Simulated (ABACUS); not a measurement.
**Energy of CaS along an even scaling of the cell**

System: CaS (Fm-3m, 2 atoms in the cell).
Method: Kohn-Sham DFT of a periodic cell, PBE, PseudoDojo NC SR 0.4.1 PBE standard, no spin polarisation (ABACUS 3.10.1).

The 7 runs differ only in the geometry, by an even scaling of the cell at fixed fractional positions. The structure derives from an entry of the Crystallography Open Database.

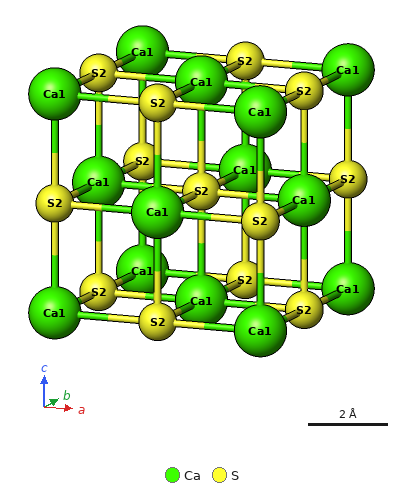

Figure 1. The structure of run 4 (ball-and-stick view of the cell 4 times as large as that of the calculation, set on its symmetry axes, seen slightly off an axis; atoms are numbered from 1 in the order of the input).

**The input of run 4**
```
INPUT_PARAMETERS
suffix              CaS
calculation         scf
basis_type          lcao
pseudo_dir          ./
orbital_dir         ./
symmetry            1
dft_functional      pbe
ecutwfc             100
pseudo_rcut         10
nspin               1
nbands              12
ks_solver           genelpa
smearing_method     fd
smearing_sigma      0.00367493
scf_thr             1e-07
scf_nmax            100
mixing_type         broyden
mixing_beta         0.7
cal_force           1
cal_stress          1
out_mul             1
out_chg             1
out_pot             2
out_elf             1
```

**File STRU of run 4**
```
ATOMIC_SPECIES
Ca 40.0780 Ca.upf
S 32.0600 S.upf

NUMERICAL_ORBITAL
Ca_confined-atom_9au_3s2p2d.orb
S_confined-atom_7au_2s2p1d.orb

LATTICE_CONSTANT
1.8897261246

LATTICE_VECTORS
0.0000000000 2.8430000000 2.8430000000
2.8430000000 0.0000000000 2.8430000000
2.8430000000 2.8430000000 0.0000000000

ATOMIC_POSITIONS
Direct

Ca
0.0
1
0.0000000000 0.0000000000 0.0000000000 1 1 1

S
0.0
1
0.5000000000 0.5000000000 0.5000000000 1 1 1
```

**File KPT of run 4**
```
K_POINTS
0
Gamma
8 8 8 0 0 0
```

Command:
```bash
OMP_NUM_THREADS=1 mpirun -np 4 abacus > log
```

Run 6 differs from it as follows:
```diff
-out_chg             1
-out_pot             2
-out_elf             1
-0.0000000000 2.8430000000 2.8430000000
-2.8430000000 0.0000000000 2.8430000000
-2.8430000000 2.8430000000 0.0000000000
+0.0000000000 2.8804121851 2.8804121851
+2.8804121851 0.0000000000 2.8804121851
+2.8804121851 2.8804121851 0.0000000000
```

**Results, with one run withheld**

| run | volume per atom (Å³) | free energy per atom, from the lowest run given (meV) | pressure (GPa) | gap on the mesh (eV) |
| --- | --- | --- | --- | --- |
| 1 | 21.600 | 31.12 | 5.66 | 2.16 |
| 2 | 22.060 | 17.23 | 4.06 | 2.22 |
| 3 | 22.519 | 7.69 | 2.62 | 2.27 |
| 4 | 22.979 | 2.07 | 1.31 | 2.32 |
| 5 | 23.439 | 0.00 | 0.14 | 2.37 |
| 6 | 23.898 | ? | ? | ? |
| 7 | 24.358 | 5.24 | −1.89 | 2.45 |

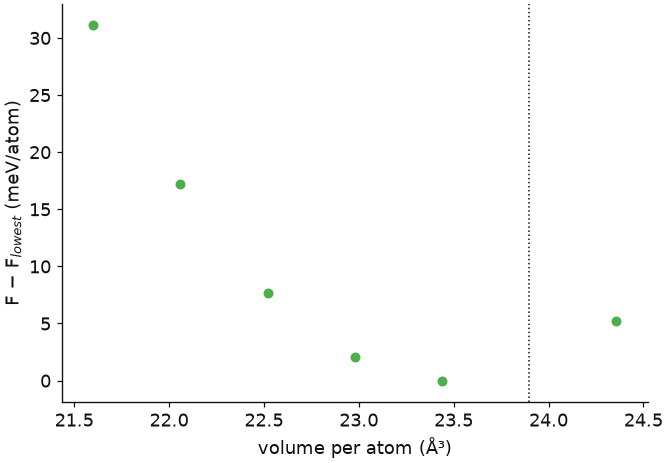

Figure 2. Free energy per atom of the runs given; the dotted line marks run 6.

What should run 6 give?

A cubic polynomial in V^(−2/3) (the Birch–Murnaghan form), fitted to the 6 runs given, misses them by under 0.01 meV per atom. With x = V^(−2/3) − 0.12438 Å⁻², it reads F = 3.8498 + 3122.9 x + 6.2951e+05 x² + 26111 x³ (meV per atom). At run 6 it gives 1.16 meV per atom, and the run itself gives 1.16. The slope of the fit gives a pressure −dF/dV of −0.93 GPa there, and the run prints −0.93 GPa. The fit has its minimum at 23.496 Å³ per atom, where V d²F/dV² gives 56.7 GPa: the bulk modulus at this level, since symmetry fixes the shape and the positions. The gap on the mesh goes, without turning, from 2.16 eV in run 1 to 2.45 eV in run 7; run 6 has 2.41 eV. These are gaps of this functional on this mesh, which can miss the band edges; they aren't the measured gap.

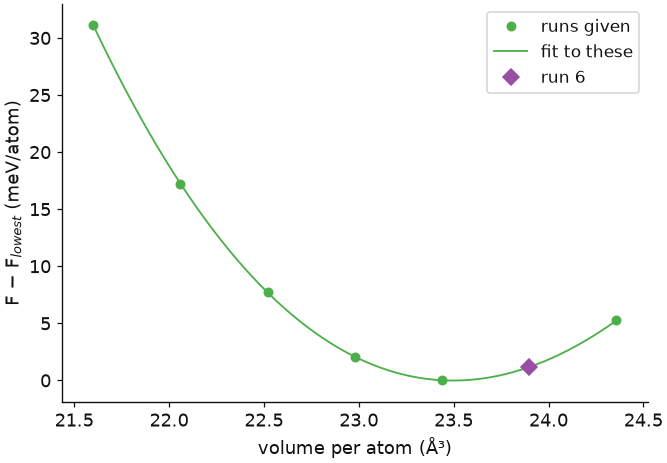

Figure 3. The fit and the withheld run.

**Some lines of the output (run 6)**
```
[...]
 E_Fermi        0.4912225040         6.6834250396
 E_Fermi        0.5084216204         6.9174310236
 E_Fermi        0.4936255669         6.7161203881
 E_Fermi        0.4955945578         6.7429098839
 E_Fermi        0.4958549821         6.7464531382
 E_Fermi        0.4959074602         6.7471671391
 E_Fermi        0.4959104699         6.7472080888
 E_Fermi        0.4959101806         6.7472041523
 E_KS(sigma->0) -99.8068737886       -1357.9421830918
 E_Fermi        0.4959102000         6.7472044162
 final etot is -1357.9421831 eV
 EFERMI = 6.7472044162 eV
 TOTAL-PRESSURE: -9.306105 KBAR
 !FINAL_ETOT_IS -1357.9421830918295200 eV
```

Notes: Points of doubt noted for this run: home made orbitals.

Wall times with 2 atoms in the input: PBE equation of state (6 runs), 5.2 to 6.3 s each; PBE single point, 6.9 s. They ran on 4 MPI ranks of AMD EPYC 7B13 (Zen 3). Each time covers all that its run computed. The hosts were shared with other jobs, which can slow a run.
